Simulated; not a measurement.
## What a change does: single-point calculation on WN

System: WN (P-6m2, 2 atoms in the cell).
Method of the first run: DFT PBE, scalar-relativistic, plane waves, PAW, no spin polarisation.

The structure derives from an entry of the Crystallography Open Database. Text and figures count atoms from 1; the logs count them from 0 in places.

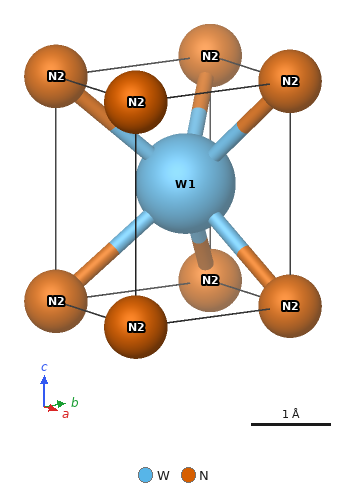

**Figure 1.** The structure (ball-and-stick view of the cell of the calculation, seen slightly off an axis; atoms are numbered from 1 in the order of the input).

### Input file, the first run
```yaml
crystal:
  lattice:
    - [3.035365446, 0.0, 0.0]
    - [-1.517682723, 2.628703586, 0.0]
    - [0.0, 0.0, 2.887449]
  atoms:
    - { symbol: W, position: [0.3333333333, 0.6666666667, 0.5] }
    - { symbol: "N", position: [0.0, 0.0, 0.0] }
basis:
  ecutwfc: 420
kpoints:
  mp_grid: { grid: [18, 18, 14] }
hamiltonian:
  xc: pbe
scf:
  occupations: { method: gaussian, width: 0.1 }
output:
  forces: true
  stress: true
  eigenvalues: true
```

Launched with:
```bash
dft run input.yaml --threads 1 --pin off --max-ram 1331MiB --backend cpu --events-out ev --progress --plain --runs-dir out
```

Hardware: 1 thread of an x86-64 CPU, shared host.

### Output, shortened to warnings, some set-up lines, iterations and results (the first run)
```
Basis set: ecut = 420 eV, 417 PW (Γ), exchange–correlation on 48×48×40 points (8 copies of the dense FFT grid, shifted against one another)
Symmetry: 12 space group operations
k-points: 296 of 4536 (time reversal used)
Initial density: superposition of atomic densities (neutral atoms: chi_scale 0, normalization atom), corrected by the library's trained network
[...]
SCF iter   1: F=—  HF=-10768.684186 eV  |F-HF|=—  |Δ(HF+E_count)|=         —  Δρ=1.23e-2  dr2=2.98e-2  ethr=1.77e-3  ⟨swp⟩=5.0  Hψ=19277  notcnv=0
SCF iter   2: F=—  HF=-10768.682181 eV  |F-HF|=—  |Δ(HF+E_count)|=   2.00e-3  Δρ=7.89e-3  dr2=1.41e-2  ethr=1.57e-4  ⟨swp⟩=1.0  Hψ=6512  notcnv=0
SCF iter   3: F=—  HF=-10768.679527 eV  |F-HF|=—  |Δ(HF+E_count)|=   2.65e-3  Δρ=7.93e-4  dr2=6.46e-5  ethr=7.43e-5  ⟨swp⟩=2.7  Hψ=6097  notcnv=0
SCF iter   4: F=—  HF=-10768.679534 eV  |F-HF|=—  |Δ(HF+E_count)|=   6.62e-6  Δρ=1.69e-4  dr2=6.89e-6  ethr=3.40e-7  ⟨swp⟩=2.7  Hψ=6868  notcnv=0
SCF iter   5: F=-10768.679531 eV  HF=-10768.679531 eV  |F-HF|=2.82e-9  |Δ(HF+E_count)|=   2.37e-6  Δρ=2.33e-5  dr2=7.80e-8  ethr=3.63e-8  ⟨swp⟩=2.8  Hψ=6780  notcnv=0
SCF iter   6: F=-10768.679531 eV  HF=-10768.679531 eV  |F-HF|=2.73e-10  |Δ(HF+E_count)|=   2.67e-8  Δρ=4.83e-6  dr2=2.90e-9  ethr=4.10e-10  ⟨swp⟩=4.8  Hψ=19363  notcnv=0
SCF 1 converged in 6 iterations: F = -10768.679531 eV  dr2 = 2.90e-9
SCF converged after 6 iterations
Free energy (F): -10768.679531 eV
Harris-Foulkes:  -10768.679531 eV  (|F-HF|=2.73e-10)
Internal energy: -10768.674065 eV  (E = F + TS)
E sigma→0 (E₀):  -10768.676798 eV
Entropy (-TS):   -0.005466 eV (-2.733 meV/atom)
Fermi energy:    20.006508 eV
--- Per-component energies (eV) ---
  E_band       = -92.358448
  E_kinetic    = 575.862858
  E_local      = -796.143869  (includes V_loc(G=0)·N_el)
  E_nonlocal   = 45.243738
  E_hartree    = 269.415671
  E_xc         = -325.104544
  E_vxc        = -312.721670  (∫ρ·V_xc dr)
  E_paw        = -8689.046460  (= ΣΔE_a)
  E_vpaw       = -143.431254  (= ΣTr[D̂ρ^β])
  E_aug_tail   = 0.000005  (compensation charges beyond the density's cutoff)
  E_ewald      = -1848.901464
  E_smearing   = -0.005466  (= −TS)
  E_closure    = 0.000000  (closes the sum)
  Σ components = -10768.679531   (vs F -10768.679531, Δ=0.00e0)
--- Forces (eV/Å), atoms counted from 1 ---
  atom   1  W     -0.00000000     0.00000000     0.00000000
  atom   2  N     -0.00000000     0.00000000     0.00000000
  max |Σ_I F_I| component: 1.85e-16 eV/Å
--- Stress (GPa, compression-positive) ---
      -35.328996       0.000000      -0.000000
        0.000000     -35.328996       0.000000
       -0.000000       0.000000     -19.711594
  P = ⅓ Tr σ = -30.1232 GPa (-301.232 kbar)
```

For the second run the input was changed thus:
```diff
-    - [3.035365446, 0.0, 0.0]
-    - [-1.517682723, 2.628703586, 0.0]
-    - [0.0, 0.0, 2.887449]
+    - [2.7862186735, 0.0, 0.0]
+    - [-1.3931093368, 2.4129361518, 0.0]
+    - [0.0, 0.0, 2.7283747]
-  xc: pbe
+  xc: pbesol
+  write_density: true
+  write_potential: true
+  elf: true
+  volumetric_format: npy
```

How does the second run compare with the first run?

The total energies belong to different methods, so their difference says nothing on which is more stable or more accurate. The pressure goes from −30.12 to 47.60 GPa. The volume per atom goes from 11.52 to 9.17 Å³. The functional changes from PBE to PBEsol. The number of SCF iterations is the same. The plane waves at Γ go from 417 to 381.

### Output, shortened to warnings, some set-up lines, iterations and results (the second run)
```
Basis set: ecut = 420 eV, 381 PW (Γ), exchange–correlation on 40×40×40 points (8 copies of the dense FFT grid, shifted against one another)
Symmetry: 12 space group operations
k-points: 296 of 4536 (time reversal used)
Initial density: superposition of atomic densities (neutral atoms: chi_scale 0, normalization atom), corrected by the library's trained network
[...]
SCF iter   1: F=—  HF=-10635.377297 eV  |F-HF|=—  |Δ(HF+E_count)|=         —  Δρ=3.33e-2  dr2=1.97e-1  ethr=1.77e-3  ⟨swp⟩=5.1  Hψ=20913  notcnv=0
SCF iter   2: F=—  HF=-10635.350672 eV  |F-HF|=—  |Δ(HF+E_count)|=   2.66e-2  Δρ=2.15e-2  dr2=9.02e-2  ethr=1.04e-3  ⟨swp⟩=1.6  Hψ=6700  notcnv=0  defer=4
SCF iter   3: F=—  HF=-10635.327917 eV  |F-HF|=—  |Δ(HF+E_count)|=   2.28e-2  Δρ=1.88e-3  dr2=3.80e-4  ethr=4.75e-4  ⟨swp⟩=2.4  Hψ=6449  notcnv=0  defer=4
SCF iter   4: F=—  HF=-10635.327767 eV  |F-HF|=—  |Δ(HF+E_count)|=   1.50e-4  Δρ=3.69e-4  dr2=2.36e-5  ethr=2.00e-6  ⟨swp⟩=2.4  Hψ=6636  notcnv=0  defer=8
SCF iter   5: F=—  HF=-10635.327764 eV  |F-HF|=—  |Δ(HF+E_count)|=   2.71e-6  Δρ=3.27e-5  dr2=5.26e-8  ethr=1.24e-7  ⟨swp⟩=2.3  Hψ=6480  notcnv=0  defer=13
SCF iter   6: F=-10635.327764 eV  HF=-10635.327764 eV  |F-HF|=1.51e-9  |Δ(HF+E_count)|=   2.87e-8  Δρ=6.26e-6  dr2=3.76e-9  ethr=2.77e-10  ⟨swp⟩=9.1  Hψ=28866  notcnv=0
SCF 1 converged in 6 iterations: F = -10635.327764 eV  dr2 = 3.76e-9
SCF converged after 6 iterations
Free energy (F): -10635.327764 eV
Harris-Foulkes:  -10635.327764 eV  (|F-HF|=1.51e-9)
Internal energy: -10635.324344 eV  (E = F + TS)
E sigma→0 (E₀):  -10635.326054 eV
Entropy (-TS):   -0.003420 eV (-1.710 meV/atom)
Fermi energy:    25.807276 eV
--- Per-component energies (eV) ---
  E_band       = 2.341568
  E_kinetic    = 594.857828
  E_local      = -615.373534  (includes V_loc(G=0)·N_el)
  E_nonlocal   = 49.229330
  E_hartree    = 220.667493
  E_xc         = -328.807001
  E_vxc        = -319.965097  (∫ρ·V_xc dr)
  E_paw        = -8559.702238  (= ΣΔE_a)
  E_vpaw       = -147.743080  (= ΣTr[D̂ρ^β])
  E_aug_tail   = 0.000056  (compensation charges beyond the density's cutoff)
  E_ewald      = -1996.446170
  E_core_change = 0.249891  (= ΣΔE_core)
  E_smearing   = -0.003420  (= −TS)
  E_closure    = -0.000000  (closes the sum)
  Σ components = -10635.327764   (vs F -10635.327764, Δ=0.00e0)
--- Forces (eV/Å), atoms counted from 1 ---
  atom   1  W      0.00000000     0.00000000     0.00000000
  atom   2  N     -0.00000000     0.00000000     0.00000000
  max |Σ_I F_I| component: 6.29e-16 eV/Å
--- Stress (GPa, compression-positive) ---
       40.214595       0.000000      -0.000000
        0.000000      40.214595      -0.000000
       -0.000000      -0.000000      62.381108
  P = ⅓ Tr σ = 47.6034 GPa (476.034 kbar)
```

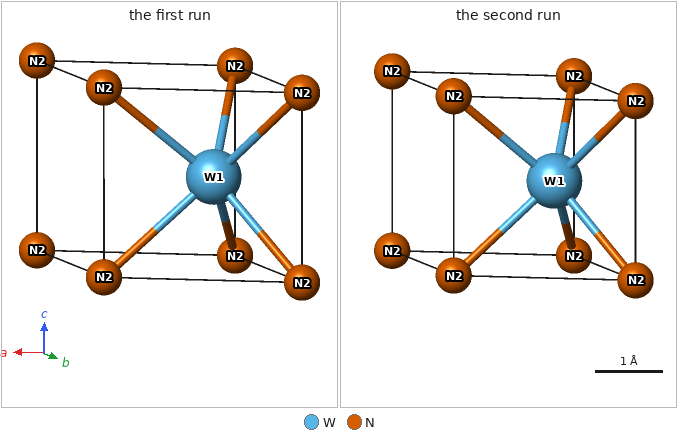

**Figure 2.** The two input geometries at one scale (ball-and-stick view of the cell of the calculation, seen at an oblique angle). The atoms keep their places relative to the cell (all moves are under 0.005 Å). Cell: a = b 3.035 → 2.786 Å (−8.2 %), c 2.887 → 2.728 Å (−5.5 %). Volume −20.4 %. Among the contacts that change: W1–W1 3.035 → 2.786 Å, W1–N2 2.271 → 2.109 Å.

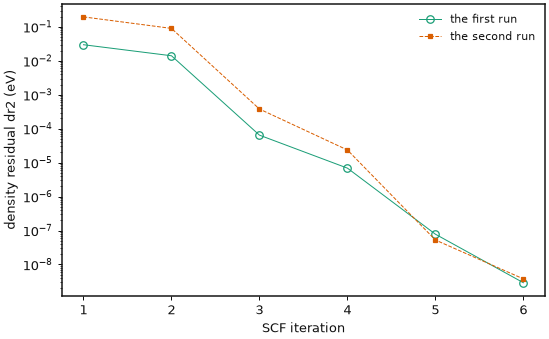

**Figure 3.** Convergence of the two runs: density residual dr2 against the SCF iteration. The first run takes 6 iterations in all, and the second run takes 6.

### The two runs side by side

| quantity | the first run | the second run |
| --- | --- | --- |
| outcome | converged | converged |
| free energy per atom (eV) | −5384.3398 | −5317.6639 |
| energy per atom, smearing taken to zero (eV) | −5384.3384 | −5317.6630 |
| gap on the mesh (eV) | 0.00 | 0.00 |
| pressure (GPa) | −30.12 | 47.60 |
| volume per atom (Å³) | 11.52 | 9.17 |
| largest force (eV/Å) | 0.000 | 0.000 |
| SCF iterations | 6 | 6 |
| irreducible k-points | 296 | 296 |
| plane waves at Γ | 417 | 381 |
| wall time (shared host) | 17 s | 21 s |

For both runs: Spin–orbit coupling is left out, which matters for W. The cell holds an odd number of electrons but the run has no spin polarisation. For the first run: The cell is under a tension of 30 GPa at this level, so it is not at its volume of zero pressure. For the second run: The cell is under a pressure of 48 GPa at this level, so it is not at its volume of zero pressure.
